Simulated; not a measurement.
# GeS2: what the fields show

```
Ge S
1.0
     5.68555    0.00000    0.00000
     0.00000    5.68555    0.00000
     0.00000    0.00000    9.01101
Ge S
4 8
Direct
  0.00000 0.00000 0.00000
  0.50000 0.50000 0.50000
  0.00000 0.50000 0.25000
  0.50000 0.00000 0.75000
  0.22774 0.25000 0.12500
  0.72774 0.75000 0.62500
  0.75000 0.27226 0.37500
  0.25000 0.77226 0.87500
  0.27226 0.25000 0.62500
  0.77226 0.75000 0.12500
  0.25000 0.72774 0.37500
  0.75000 0.22774 0.87500
```

Space group I-42d.

Method: DFT r2SCAN, scalar-relativistic, plane waves, PAW.

In a PAW calculation such maps are meaningful between the atoms, not at the nuclei.

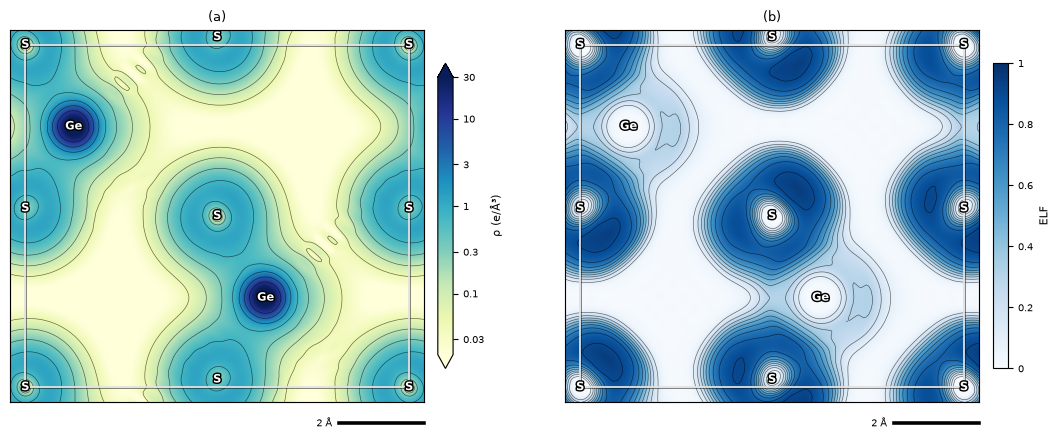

Figure 1. (a) valence charge density (pseudo); (b) electron localisation function on the (110) plane of the conventional cell.

**Describe what can be read from this map.**

- The plane passes through Ge and S nuclei.
- Ge–S (2.23 Å): the density is about 0.73 e/Å³ at the midpoint; the ELF peaks at about 0.85 in the valence shell of S, 0.9 Å from its nucleus, and is about 0.75 at the midpoint.
- The density dies away to nearly zero in the voids.
- The ELF also peaks beside S, away from the bonds: lone-pair regions.

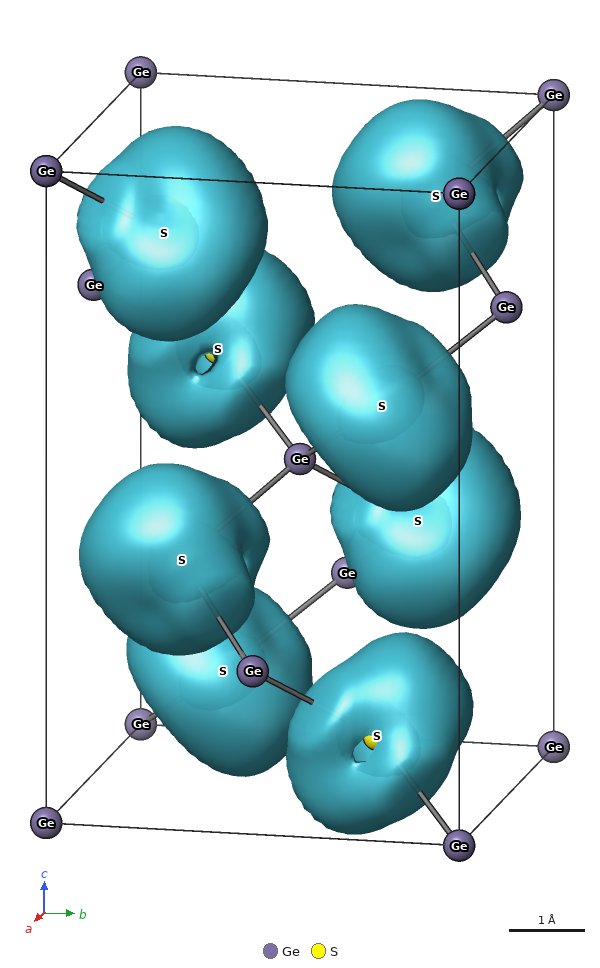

Figure 2. Isosurface of the electron localisation function at 0.7 (cyan), seen slightly off an axis. Core shells and regions of very low density are left out. Sticks mark near contacts.

**Where are the electrons localised?**

The surface consists of eight regions on S in which the atom's valence shell and bonds are merged, counted in one cell of 12 atoms. Any copies at cell faces, edges or corners count once.

**Does the calculation give a band gap?**

It is gapped, with a Kohn–Sham gap of 3.0 eV on the k-point mesh, an upper bound to the gap of this method.

Time and hardware: the r2SCAN cell relaxation behind this (6 atoms in its input) took 2.2 min of wall time on one thread of Arm Neoverse V1, with a peak memory of 0.77 GiB. Command: `dft run input.yaml --threads 1 --pin off --max-ram 2560MiB --backend cpu --events-out ev --progress --plain --runs-dir out`. The host was shared, so the time is rough. The program was a development build.
